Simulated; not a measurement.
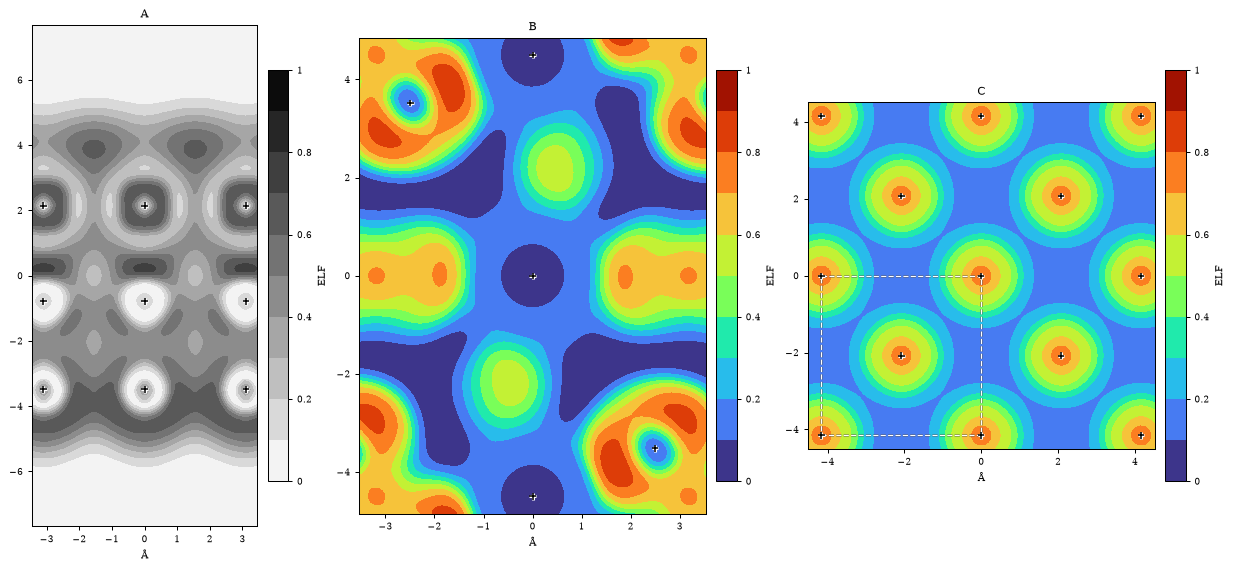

The ELF of 3 systems, each on a plane through atoms (crosses mark nuclei in the plane).

Computed with DFT PBE, scalar-relativistic, plane waves, PAW.

System 1: Au, the (100) plane of the conventional cell. Space group Fm-3m; a structure from a database of computed crystals, not necessarily the ambient phase; computed without spin polarisation.

System 2: Al2Ru (slab), the (100) plane of the calculation cell, a cut from vacuum to vacuum. Computed without spin polarisation.

```yaml
crystal:
  lattice:
    - [3.10156, 0.00000, 0.00000]
    - [0.00000, 3.10156, 0.00000]
    - [0.00000, 0.00000, 22.17979]
  atoms:
    - { symbol: Al, position: [0.50000, 0.50000, 0.34288] }
    - { symbol: Ru, position: [0.00000, 0.00000, 0.40309] }
    - { symbol: Al, position: [0.50000, 0.50000, 0.46434] }
    - { symbol: Al, position: [0.00000, 0.00000, 0.53566] }
    - { symbol: Ru, position: [0.50000, 0.50000, 0.59691] }
    - { symbol: Al, position: [0.00000, 0.00000, 0.65712] }
```

System 3: ZnSe2, the (011) plane of the conventional cell. Space group Pa-3; a structure from a database of computed crystals, not necessarily the ambient phase; started from the database_205 prototype, which need not be the ambient phase.

```yaml
crystal:
  lattice:
    - [6.36406, 0.00000, 0.00000]
    - [0.00000, 6.36406, 0.00000]
    - [0.00000, 0.00000, 6.36406]
  atoms:
    - { symbol: Zn, position: [0.50000, 0.50000, 0.00000] }
    - { symbol: Zn, position: [0.50000, 0.00000, 0.50000] }
    - { symbol: Zn, position: [0.00000, 0.50000, 0.50000] }
    - { symbol: Zn, position: [0.00000, 0.00000, 0.00000] }
    - { symbol: Se, position: [0.10862, 0.89138, 0.39138] }
    - { symbol: Se, position: [0.89138, 0.39138, 0.10862] }
    - { symbol: Se, position: [0.39138, 0.10862, 0.89138] }
    - { symbol: Se, position: [0.60862, 0.60862, 0.60862] }
    - { symbol: Se, position: [0.89138, 0.10862, 0.60862] }
    - { symbol: Se, position: [0.10862, 0.60862, 0.89138] }
    - { symbol: Se, position: [0.60862, 0.89138, 0.10862] }
    - { symbol: Se, position: [0.39138, 0.39138, 0.39138] }
```

> Which map belongs to which system?

Panel A is system 2, Al2Ru: the plane holds Al and Ru. Al–Al (2.69 Å): the ELF is about 0.45 at the midpoint. Panel B is system 3, ZnSe2: the plane holds Zn and Se. Zn–Se (2.68 Å): the ELF is about 0.55 at the midpoint and 0.15 at its lowest between the atoms. Panel C is system 1, Au: the plane holds Au. Au–Au (2.94 Å): the ELF is about 0.20 at the midpoint: no localised pair shows between them.

Wall-clock times: PBE cell relaxation (2 runs), 3.5 to 91 s each on 1 to 8 threads; PBE relaxation (6 atoms), 53 s on one thread. They ran on various Arm Neoverse and Intel Xeon processors. Launch command of the longest: `dft run input.yaml --threads 1 --pin off --max-ram 2560MiB --backend cpu --events-out ev --progress --plain --runs-dir out`. The times give a sense of scale, and aren't a controlled comparison. The hosts were shared, and the program was a development build.
